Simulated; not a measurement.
# PIr₂: what the fields show

The calculation's input:

```
crystal:
  lattice:
    - [2.7738467636, 2.7738467636, 0.0]
    - [-2.7738467636, 2.7738467636, 0.0]
    - [0.0, 0.0, 5.6309089301]
  atoms:
    - { symbol: P, position: [0.0, 0.0, 0.0] }
    - { symbol: P, position: [0.5, 0.5, 0.5] }
    - { symbol: Ir, position: [0.0, 0.5, 0.75] }
    - { symbol: Ir, position: [0.5, 0.0, 0.75] }
    - { symbol: Ir, position: [0.5, 0.0, 0.25] }
    - { symbol: Ir, position: [0.0, 0.5, 0.25] }
basis:
  ecutwfc: 500
kpoints:
  mp_grid: { grid: [10, 10, 6] }
hamiltonian:
  xc: r2scan
scf:
  occupations: { method: gaussian, width: 0.1 }
output:
  forces: true
  stress: true
  eigenvalues: true
  write_density: true
  write_potential: true
  elf: true
  volumetric_format: npy
```

Command:

```sh
dft run input.yaml --threads 1 --pin off --max-ram 2560MiB --backend cpu --events-out ev --progress --plain --runs-dir out
```

Below, planes, directions and counts refer to the conventional cell (a = 3.92 Å, b = 3.92 Å, c = 5.63 Å, α = 90.00°, β = 90.00°, γ = 90.00°).

Space group I4/mmm; changed on purpose from its base cell (strain along c alone, the other axes held, atoms relaxed: +1.5 %); computed pressure about −4 GPa in this cell; computed without spin polarisation.

Computed with an electronic-structure code, DFT r2SCAN, scalar-relativistic, plane waves, PAW.

Core electrons are frozen (PAW), and the valence fields are smoothed inside the atomic spheres.

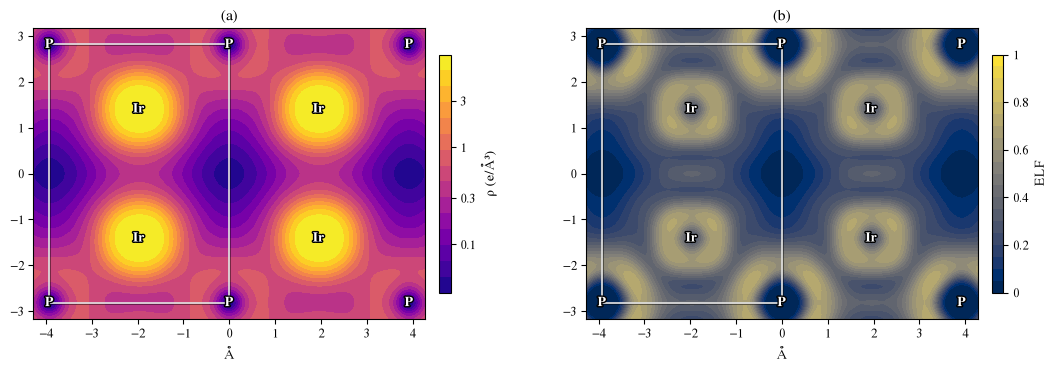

Figure 1. (a) valence charge density (pseudo); (b) electron localisation function on the (100) plane of the conventional cell.

Question: Describe what can be read from this map.

Answer: The section cuts through P and Ir sites.
P–Ir (2.41 Å): ρ at the midpoint is about 0.65 e/Å³; the ELF peaks at about 0.75 in the valence shell of P, 0.8 Å from its nucleus, and is about 0.45 at the midpoint.
Between the atoms the lowest density in this plane is 0.04 e/Å³.
The features right at Ir lie inside the PAW spheres, where the map follows smoothed inner orbitals and isn't to be read closely.

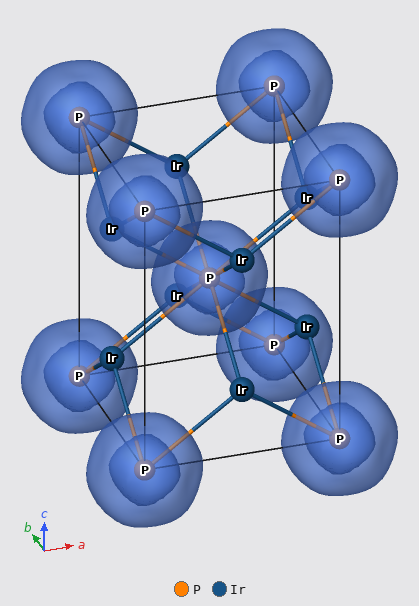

Figure 2. Isosurface of the electron localisation function at 0.55 (blue), seen at an oblique angle. Core shells and regions of very low density are left out. Sticks mark near contacts.

Question: Where are the electrons localised?

Answer: At this value the surface marks out two regions wrapped around P (the valence shell of each), counted in one cell of 6 atoms. Regions shared between cells count once.

Question: Does the calculation make it a metal, or give it a gap?

Answer: It has no gap at the Fermi level in this calculation.

Run time: the r2SCAN single point behind this (6 atoms in its input) took 55 s (wall time) on one thread of Arm Neoverse V1, with a peak memory of 0.68 GiB. The host was shared, so the time is rough. The program was a development build.
